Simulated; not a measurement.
```cif
data_structure
_symmetry_space_group_name_H-M 'P 1'
_symmetry_Int_Tables_number 1
_cell_length_a 3.4882
_cell_length_b 3.4882
_cell_length_c 5.9229
_cell_angle_alpha 90.000
_cell_angle_beta 90.000
_cell_angle_gamma 120.000
_cell_volume 62.41
loop_
_atom_site_label
_atom_site_type_symbol
_atom_site_fract_x
_atom_site_fract_y
_atom_site_fract_z
_atom_site_occupancy
Se1 Se 0.66667 0.33333 0.74480 1
Se2 Se 0.33333 0.66667 0.25520 1
Ti1 Ti 0.00000 0.00000 0.00000 1
```

Space group P-3m1; computed pressure about 5 GPa in this cell.

Method: Kohn-Sham DFT of a periodic cell, r2SCAN, built-in PAW.

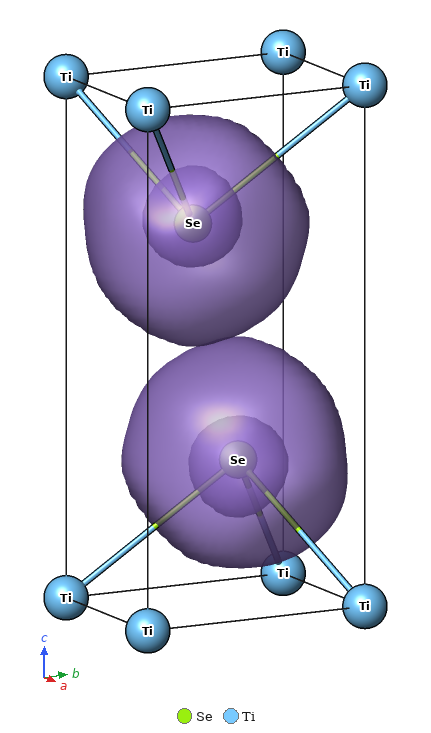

TiSe$_{2}$. Isosurface of the electron localisation function at 0.65 (purple), seen slightly off an axis. Only the valence region is drawn (cores and ρ < 0.01 e/Å³ removed). Sticks mark near contacts.

Q: Describe the localisation domains.

A: At this value the surface marks out two regions wrapped around Se (the valence shell of each), counted in one cell of 3 atoms. Any copies at cell faces, edges or corners count once. Profiles from the grid: Ti–Se (2.52 Å): the ELF is about 0.55 at the midpoint.

Q: Does the calculation give a band gap?

A: It has no gap at the Fermi level in this calculation; for some compounds with open d or f shells that is a failure of the functional, or of the magnetic order tried, and not a property.

Cost: the r2SCAN single point behind this (3 atoms in its input) took 7 s of wall time on 2 threads of Intel Xeon Platinum 8488C (Sapphire Rapids), with a peak memory of 0.61 GiB. Command: `dft run input.yaml --threads 2 --pin off --max-ram 5632MiB --backend cpu --events-out ev --progress --plain --runs-dir out`. The host was shared, and the program was a development build.
